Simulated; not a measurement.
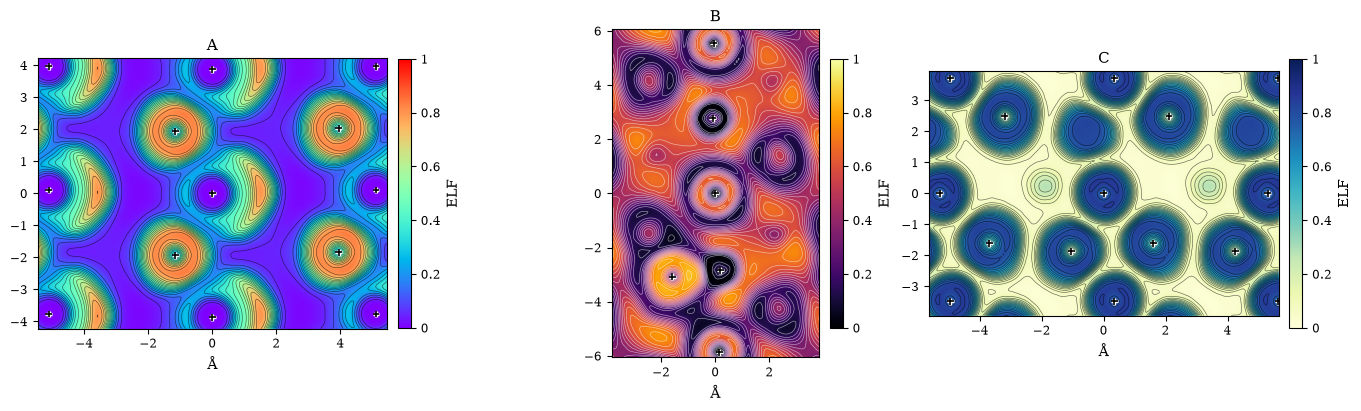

The ELF of 3 systems, each on a plane through atoms (crosses mark nuclei in the plane).

Computed with DFT PBE, scalar-relativistic, plane waves, PAW.

System 1: Ti$_{8}$Al$_{8}$O (cell with a defect), the (110) plane of the calculation cell. Computed without spin polarisation.

```xyz
17
Lattice="5.6433 0.0000 4.0783 0.0000 -5.6433 -4.0783 0.0000 5.6433 -4.0783" Properties=species:S:1:pos:R:3 pbc="T T T"
Ti    1.4372   -1.3572   -1.9949
Ti    1.4239    1.4076   -2.1594
Ti    1.4633    1.4077   -6.0026
Ti    1.4372    4.1725   -1.9953
Ti    4.2167    4.2861   -1.9953
Ti    4.1908    1.4075   -1.9242
Ti    4.2301    1.4075    1.9187
Ti    4.2167   -1.4709   -1.9951
Al    2.8495   -0.0194   -4.0561
Al    2.8495   -2.8088    0.0222
Al    2.8045   -2.8086   -4.0561
Al    2.8045   -0.0194    0.0222
Al    0.0055    0.0131   -4.0832
Al    0.0054   -2.6366   -4.0910
Al    0.0054    2.8021   -4.0832
Al    0.0052    5.4519   -4.0909
O     0.0054   -4.2356   -3.2793
```

System 2: HfO$_{2}$, the (011) plane of the conventional cell. Space group Pca2₁; a cell that goes back to a database of computed crystals (as listed there, or changed since), not necessarily the ambient phase.

```cif
data_structure
_symmetry_space_group_name_H-M 'P 1'
_symmetry_Int_Tables_number 1
_cell_length_a 5.2938
_cell_length_b 5.0692
_cell_length_c 5.1010
_cell_angle_alpha 90.000
_cell_angle_beta 90.000
_cell_angle_gamma 90.000
_cell_volume 136.89
loop_
_atom_site_label
_atom_site_type_symbol
_atom_site_fract_x
_atom_site_fract_y
_atom_site_fract_z
_atom_site_occupancy
Hf1 Hf 0.03262 0.26629 0.23999 1
Hf2 Hf 0.46738 0.26629 0.73999 1
Hf3 Hf 0.53262 0.73371 0.23999 1
Hf4 Hf 0.96738 0.73371 0.73999 1
O1 O 0.36539 0.06760 0.38315 1
O2 O 0.13461 0.06760 0.88315 1
O3 O 0.72918 0.46281 0.48986 1
O4 O 0.77082 0.46281 0.98986 1
O5 O 0.27082 0.53719 0.98986 1
O6 O 0.22918 0.53719 0.48986 1
O7 O 0.86539 0.93240 0.38315 1
O8 O 0.63461 0.93240 0.88315 1
```

System 3: SnO, the (110) plane of the conventional cell. Space group Cmce; a cell that goes back to a database of computed crystals (as listed there, or changed since), not necessarily the ambient phase.

```
CELL_PARAMETERS angstrom
5.47382 0.00000 0.00000
0.00000 5.47559 0.00000
0.00000 0.00000 10.22196
ATOMIC_POSITIONS crystal
Sn 0.00000 0.26345 0.86386
Sn 0.50000 0.76345 0.86386
Sn 0.00000 0.73655 0.13614
Sn 0.50000 0.23655 0.13614
Sn 0.00000 0.23655 0.36386
Sn 0.50000 0.73655 0.36386
Sn 0.00000 0.76345 0.63614
Sn 0.50000 0.26345 0.63614
O 0.25000 0.98806 0.25000
O 0.75000 0.48806 0.25000
O 0.25000 0.51194 0.75000
O 0.75000 0.01194 0.75000
O 0.25000 0.01194 0.75000
O 0.75000 0.51194 0.75000
O 0.25000 0.48806 0.25000
O 0.75000 0.98806 0.25000
```

Which map belongs to which system?

Panel A is system 3, SnO: the plane holds Sn and O. Sn–O (2.26 Å): the ELF peaks at about 0.85 in the valence shell of O, 0.6 Å from its nucleus, and is about 0.20 at the midpoint; no localised pair shows between them. Panel B is system 1, Ti$_{8}$Al$_{8}$O: the plane holds Ti, Al and O. Al–O (1.79 Å): the ELF peaks at about 0.85 in the valence shell of O, 0.6 Å from its nucleus, and is about 0.80 at the midpoint. Panel C is system 2, HfO$_{2}$: the plane holds Hf and O. Hf–O (2.16 Å): the ELF peaks at about 0.85 in the valence shell of O, 0.6 Å from its nucleus, and drops to about 0.15 between the two atoms (no localised pair shows between them).

Wall-clock times: PBE single point (2 runs, 8 to 12 atoms), 50 to 81 s each on 2 to 4 threads; PBE relaxation (17 atoms), 2.8 min on 4 threads. They ran on Intel Xeon at 2.5 GHz (Skylake/Cascade Lake) or Intel Xeon at 2.7 GHz. Launch command of the longest: `dft run input.yaml --threads 4 --pin off --max-ram 10240MiB --backend cpu --events-out ev --progress --plain --runs-dir out`. This isn't a like-for-like benchmark. The hosts were shared with other jobs. The program was a development build.
